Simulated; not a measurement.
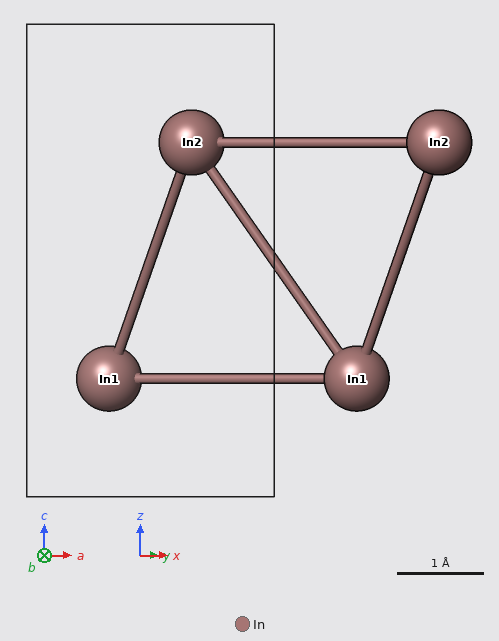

Energy scan for a crystal of In (P6_3/mmc), in which the ratio of the cell's length along z to its lengths across, counted as 1 for the reference, is changed at fixed volume (a c/a path), with the atoms kept at their fractional coordinates. x, y and z are the Cartesian axes of the input. The picture shows the reference cell. The picture is a ball-and-stick view of the cell of the calculation, repeated 2 × 3 × 1 with one cell outlined, seen along the b axis.

Computed with an electronic-structure code, DFT r2SCAN, scalar-relativistic, plane waves, PAW. Settings: plane-wave cutoff 500 eV; k-point mesh 18 × 18 × 10; occupations gaussian; smearing width 0.15 eV; no spin polarisation. Energies (free energies at the smearing named) are counted from the cell as listed in its source, which wasn't relaxed.

The input:
```yaml
crystal:
  lattice:
    - [3.335484782, 0.0, 0.0]
    - [-1.667742391, 2.8886145552, 0.0]
    - [0.0, 0.0, 5.50914292]
  atoms:
    - { symbol: In, position: [0.3333333333, 0.6666666667, 0.25] }
    - { symbol: In, position: [0.6666666667, 0.3333333333, 0.75] }
basis:
  ecutwfc: 500
kpoints:
  mp_grid: { grid: [18, 18, 10] }
hamiltonian:
  xc: r2scan
scf:
  occupations: { method: gaussian, width: 0.15 }
output:
  forces: true
  stress: true
  eigenvalues: true
```

What energies does the calculation give (the relative ratio: 0.85, 0.92, 1.00, 1.10, 1.20)?

Answer.
| axial ratio over its reference value | E − E(ref) (meV/atom) |
| --- | --- |
| 0.85 | 11.0 |
| 0.92 | 4.9 |
| 1.00 | 0.0 |
| 1.10 | 6.9 |
| 1.20 | 42.5 |

Of the computed points the lowest is at the relative ratio 1.00, 0.0 meV/atom. The distortion keeps the space group P6_3/mmc. At the relative ratio 1.20 the cell of the drawing goes a 3.335 → 3.139 Å, b 3.335 → 3.139 Å, c 5.509 → 6.221 Å.

The computed profile:

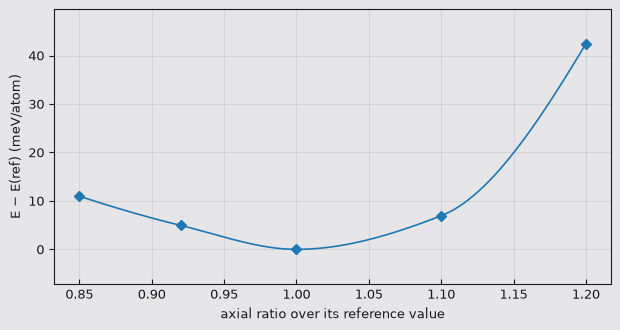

Timing: 5 of the runs behind this (r2SCAN single point; inputs of 2 atoms) took 14 to 18 s of wall time each (median 16 s), on one thread (processor not recorded). The program was a development build.
